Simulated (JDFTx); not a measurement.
## Energy of Al along an even scaling of the cell

System: Al (P6₃/mmc, 2 atoms in the cell).
Method: Kohn-Sham DFT of a periodic cell, PBEsol, PseudoDojo-SR-PBEsol-0.4.1-standard, no spin polarisation (JDFTx 1.7.0 (patched build)).

The 7 runs differ only in the geometry, by an even scaling of the cell at fixed fractional positions. The structure derives from a Materials Project entry.

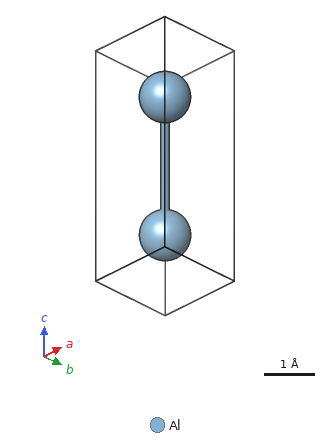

Figure 1. The structure of run 4 (ball-and-stick view of the cell of the calculation, seen at an oblique angle; atoms are numbered from 1 in the order of the input). An atom can appear more than once, as a periodic image.

**Input of run 4**
```
lattice \
    5.3147703521    -2.6573851759     0.0000000000 \
    0.0000000000     4.6027261402     0.0000000000 \
    0.0000000000     0.0000000000     9.1970135896
coords-type Lattice
ion Al     0.3333333333     0.6666666667     0.2500000000 1
ion Al     0.6666666667     0.3333333333     0.7500000000 1

ion-species pseudo/Al.upf
elec-cutoff 20 160
elec-ex-corr gga-PBEsol
kpoint-folding 11 11 6
elec-smearing Fermi 0.0018374661
elec-n-bands 8
electronic-SCF nIterations 100 energyDiffThreshold 1e-09
electronic-minimize nIterations 30 energyDiffThreshold 1e-7
forces-output-coords Cartesian

dump-name run.$VAR
dump End Ecomponents EigStats BandEigs Kpoints Forces Stress ElecDensity Dtot KEdensity
```

Command:
```bash
jdftx -c 1 -i Al.in -o Al.out
```

Run 6 differs from it as follows:
```diff
-    5.3147703521    -2.6573851759     0.0000000000 \
-    0.0000000000     4.6027261402     0.0000000000 \
-    0.0000000000     0.0000000000     9.1970135896
+    5.3847095614    -2.6923547805     0.0000000000 \
+    0.0000000000     4.6632952721     0.0000000000 \
+    0.0000000000     0.0000000000     9.3180408054
```

**Results, with one run withheld**

```csv
run,volume per atom (Å³),"free energy per atom, from the lowest run given (meV)",pressure (GPa)
1,15.669,7.91,3.80
2,16.003,2.04,1.86
3,16.336,0.00,0.11
4,16.669,1.41,−1.46
5,17.003,5.91,−2.86
6,17.336,?,?
7,17.670,22.93,−5.24
```

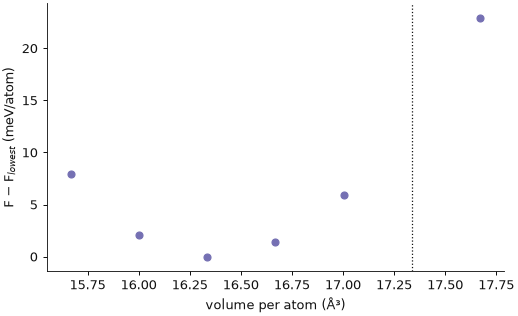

Figure 2. Free energy per atom of the runs given; the dotted line marks run 6.

Estimate the energy of run 6 from the others.

A cubic polynomial in V^(−2/3) (the Birch–Murnaghan form), fitted to the 6 runs given, misses them by at most 0.01 meV per atom. With x = V^(−2/3) − 0.15406 Å⁻², it reads F = 0.4674 − 848.62 x + 3.8219e+05 x² + 4.004e+05 x³ (meV per atom). At run 6 it gives 13.16 meV per atom, and the run itself gives 13.18. The slope of the fit gives a pressure −dF/dV of −4.11 GPa there, and the run prints −4.12 GPa. The fit has its minimum at 16.360 Å³ per atom, where V d²F/dV² gives 80.4 GPa. Cell shape and fractional positions are held, so this is the stiffness under even scaling; the relaxed bulk modulus wasn't computed.

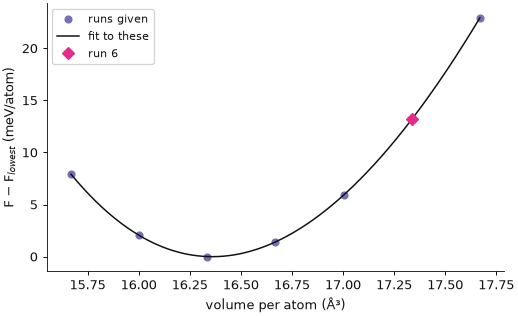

Figure 3. The fit and the withheld run.

**Some lines of the output (run 6)**
```
[...]
unit cell volume = 233.981
     Etot =       -4.1943126098698515
        F =       -4.1944979931302200
	HOMO-LUMO gap: +0.005872
	Optical gap  : +0.026108 at state 59 ( [ +0.272727 +0.272727 +0.500000 ] spin 0 )
```

Run times: 7 timed runs behind this (PBEsol equation of state; inputs of 2 atoms) took 15 to 25 s of wall time each (median 17 s), on one thread of Intel Xeon 6975P-C (Granite Rapids). The hosts were shared with other jobs, which can slow a run.
